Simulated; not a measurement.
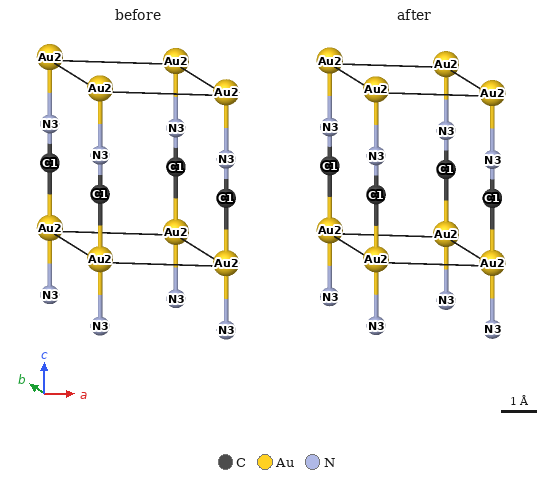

The structure of solid AuCN (set up in P6mm) before (left) and after (right) a relaxation, at one scale.

Style: ball-and-stick. Shown: the cell of the calculation, slightly off an axis.

All numbers below come from an electronic-structure code, DFT PBE+D3(BJ), scalar-relativistic, plane waves, PAW.

The input:
```yaml
crystal:
  lattice:
    - [3.661579871, 0.0, 0.0]
    - [-1.8307899355, 3.1710211862, 0.0]
    - [0.0, 0.0, 5.113458]
  atoms:
    - { symbol: C, position: [0.0, 0.0, 0.39928] }
    - { symbol: Au, position: [0.0, 0.0, 0.019144] }
    - { symbol: "N", position: [0.0, 0.0, 0.627577] }
basis:
  ecutwfc: 420
kpoints:
  mp_grid: { grid: [9, 9, 6] }
hamiltonian:
  xc: pbe
  dispersion: d3bj
scf:
  occupations: { method: gaussian, width: 0.02 }
output:
  forces: true
  stress: true
  eigenvalues: true
relax:
  adjacent_minimum: "off"
  f_tol: 0.005
  max_steps: 80
  cell: { stress_tol: 0.05 }
```

Question: Describe what moved and what it gained.

Answer: No atom moves by more than 0.005 Å relative to the cell. The drawn cell changes as follows: a = b 3.662 → 3.378 Å (−7.7 %), c 5.113 → 5.083 Å (−0.6 %); the volume changes by −15.4 %. Near-neighbour distances that change, for instance: Au2–N3 2.002 → 1.989 Å, C1–Au2 1.944 → 1.933 Å, C1–N3 1.167 → 1.162 Å. The space group stays P6mm (No. 183). Over 7 accepted moves (9 points after the start) the energy falls by 19.4 meV per atom. The largest force component goes from 0.18 to 0.0031 eV/Å. The pressure goes from −2.67 to −0.03 GPa. At 2 points the geometry stayed and the basis and grid were re-selected for the new cell (energy shift of 2.5 meV per atom at most each time). The run took of the order of 60 core-seconds on a shared host.
